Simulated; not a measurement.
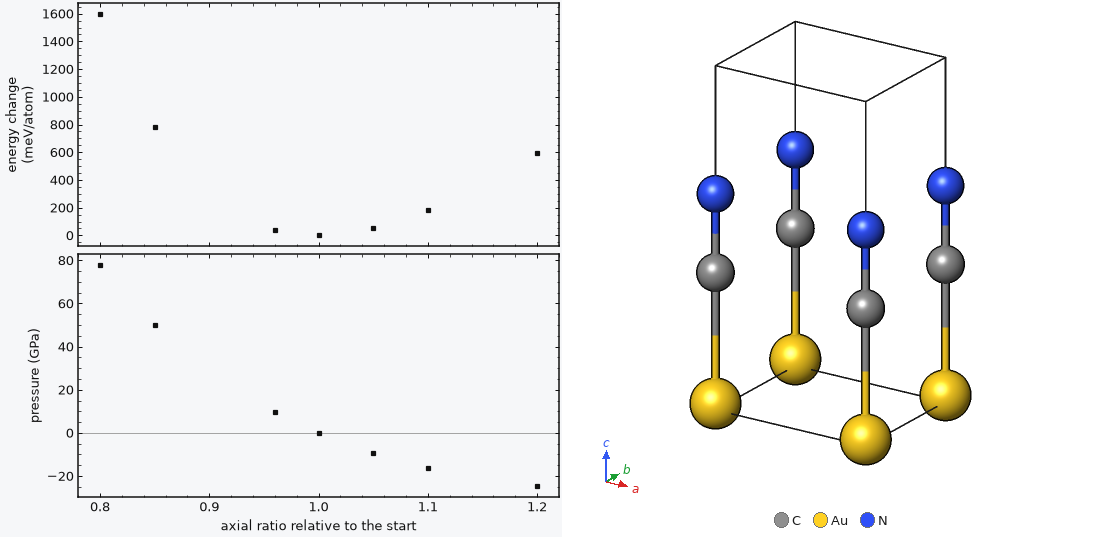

The figure shows the energy change and pressure against relative axial ratio for AuCN, space group P6mm (No. 183). The cell is drawn beside the plot.

Structure:
```
CELL_PARAMETERS angstrom
3.37834 0.00000 0.00000
-1.68917 2.92573 0.00000
0.00000 0.00000 5.08333
ATOMIC_POSITIONS crystal
C 0.00000 0.00000 0.39921
Au 0.00000 0.00000 0.01900
N 0.00000 0.00000 0.62779
```

Calculation: deformation of a crystal at fixed volume, lengths along the axis scaled against those across it, fractional coordinates fixed, by plane-wave density functional theory with PAW datasets, free energies less that of the undisturbed cell, pressure positive in compression; scalar-relativistic. Level: PBE with D3(BJ), no spin polarisation.

```tsv
setting	value
wave cutoff	420 eV
k mesh	12×12×6
occupations	Gaussian
smearing width	0.05 eV
k shift	(0, 0, 0) (mesh steps)
start	relaxed
path	axial
axis direction	(0, 0, 1) (Cartesian unit vector)
```

The point at relative axial ratio 0.92 is left out of the plot. What does the calculation give there?

| axial ratio relative to the start | energy change (meV/atom) | pressure (GPa) |
| --- | --- | --- |
| 0.92 | 184 | 22 |

Limits of the calculation: atoms far too close at some points of the scan; the atomic fractions, and in a volume scan the shape, are frozen while scaling, which makes layered, chain and framework solids too stiff.

Timing: 8 of the runs behind this (PBE+D3(BJ) single point; inputs of 3 atoms) took 6.4 to 7.6 s of wall time each (median 7.2 s), on one thread (processor not recorded). The program was a development build.
